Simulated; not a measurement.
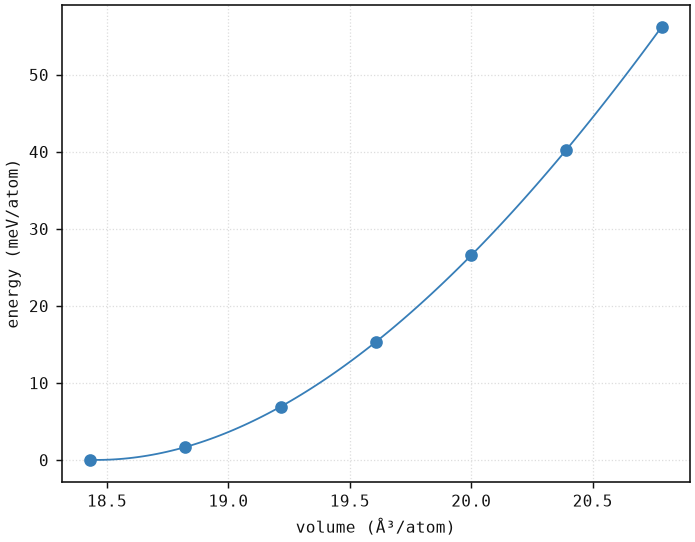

The picture above shows the energy against volume.

Computed with an electronic-structure code: all-electron LAPW DFT, no spin polarisation; energies at scaled volumes of the given cell, shape and fractions fixed, counted from the fit's minimum, third-order Birch-Murnaghan fit. Level: PBEsol.

Question: For which of these solids was it computed?
A. ZnS, P6_3mc (No. 186)
B. Ge, Cmmm (No. 65)
C. Pb, Fd-3m (No. 227)

Answer: B, Ge: energy from 0.01 meV/atom to 56.19 meV/atom, V0 18.46 Å³/atom, B0 76.7 GPa. The others give: ZnS, energy from 0.46 meV/atom to 34.33 meV/atom, V0 19.22 Å³/atom, B0 78.7 GPa; Pb, energy from 0.11 meV/atom to 24.55 meV/atom, V0 41.27 Å³/atom, B0 30.4 GPa.

For Ge, limits of the calculation: the fit and the printed pressures may not fully agree, or the minimum may lie near the end of the range; the atomic fractions, and in a volume scan the shape, are frozen while scaling, which makes layered, chain and framework solids too stiff.

For Pb, limits of the calculation: spin-orbit coupling left out, heavy elements.

For ZnS, limits of the calculation: the atomic fractions, and in a volume scan the shape, are frozen while scaling, which makes layered, chain and framework solids too stiff.

Run times: 3 timed runs behind this (PBEsol equation of state) took 1.8 to 4.5 min of wall time each, on 1 to 4 threads of various Arm Neoverse and Intel Xeon processors. The hosts were shared, and the program was a development build.
